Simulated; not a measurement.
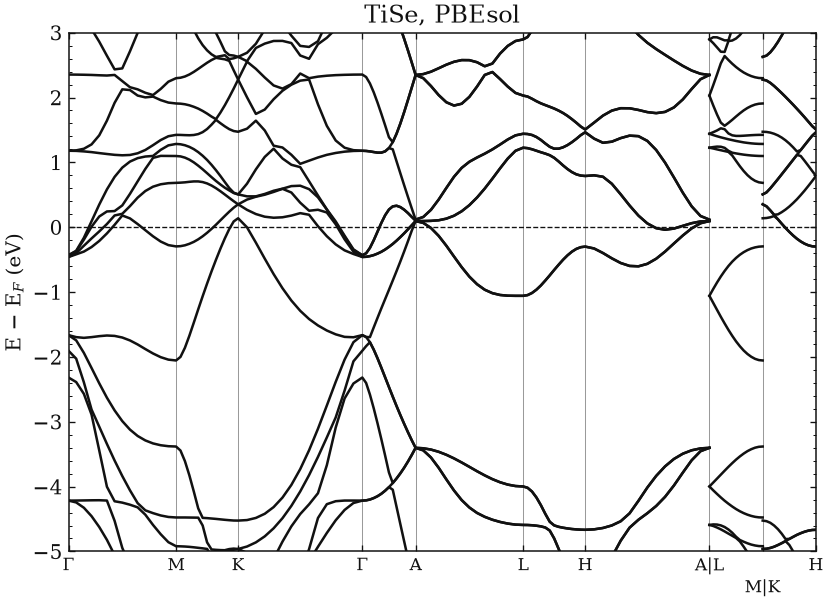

Band structure of NiAs-type TiSe, space group P6_3/mmc (No. 194), 4 atoms in the cell (a = 3.559 Å, c = 6.220 Å (hexagonal axes)). Computed with an electronic-structure code: PBEsol, built-in PAW, no spin polarisation, no spin-orbit coupling, 9×9×5 k mesh, 420 eV cutoff, Fermi-Dirac smearing of 0.05 eV. Energies are counted from the Fermi level.

A metal: 5 bands cross the Fermi level along this path. Bands cross the Fermi level on Γ–M, M–K, K–Γ, Γ–A, A–L, H–A and K–H, and not on L–H and L–M. At Γ the nearest levels lie 0.43 eV below and 1.18 eV above the Fermi level.

Spin-orbit coupling is left out, which matters for Se. The PAW data sets were made with another functional.

Timing: a run of the PBEsol band structure behind this (4 atoms in its input) took 7.7 s (wall time) on one thread of Intel Xeon at 2.3 GHz, with a peak memory of 0.44 GiB. The host was shared with other jobs. The program was a development build.
